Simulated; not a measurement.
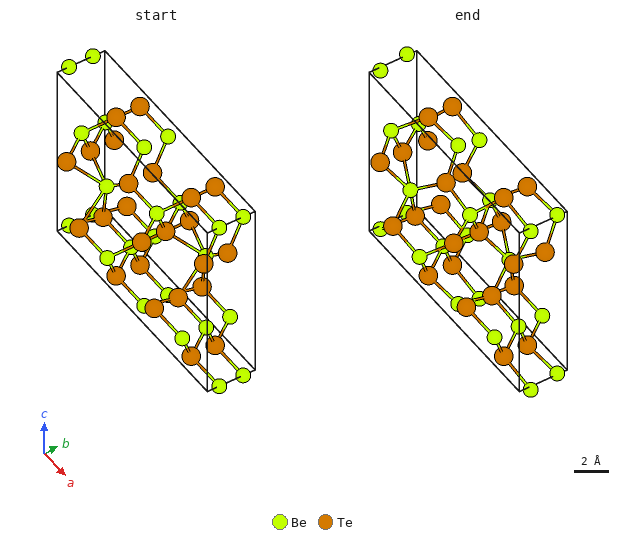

The structure of a defect cell of composition Be7Te8 (cell charge −2) (started half-way along a vacancy jump, in the symmetry of that start) before (left) and after (right) a relaxation, at one scale.

A ball-and-stick model of the conventional cell (2 times the calculation's cell) (origin shifted), seen slightly off an axis. Lengths and directions refer to the drawn axes.

Theory: DFT PBE, scalar-relativistic, plane waves, PAW. (plane-wave cutoff 420 eV; k-point mesh 4 × 4 × 4; occupations gaussian; smearing width 0.05 eV; no spin polarisation; atoms relaxed in a fixed cell; force threshold 0.02 eV/Å; at most 60 steps)

> Describe what moved and what it gained.

The largest move is that of a Be atom, 0.58 Å along [−2 0 −3]. By element the largest moves are Be 0.58 Å, Te 0.35 Å. The lattice vectors keep their values. Near-neighbour distances that change, for instance: Be–Te 1.421 → 2.337 Å, Be–Te 3.159 → 2.682 Å, Be–Te 3.168 → 2.933 Å, Be–Te 2.449 → 2.309 Å. Among the angles between lasting bonds that change: Be–Te–Be 109.9° → 122.0°, Be–Te–Be 125.8° → 114.8°, Te–Be–Te 109.1° → 98.5°. After 6 geometry steps the energy has fallen by 11.646 eV per cell of the calculation. Largest force component: 31 eV/Å at the start, 0.012 eV/Å at the end. The run took 3 min on 4 threads of Arm Neoverse V2, on a shared host, peak memory 1.3 GiB.

Limits of the set-up: the periodic images lie only 7.7 Å apart, so the values are limited by the cell's size; the cell is charged, on a uniform background, and energies carry no finite-size correction.
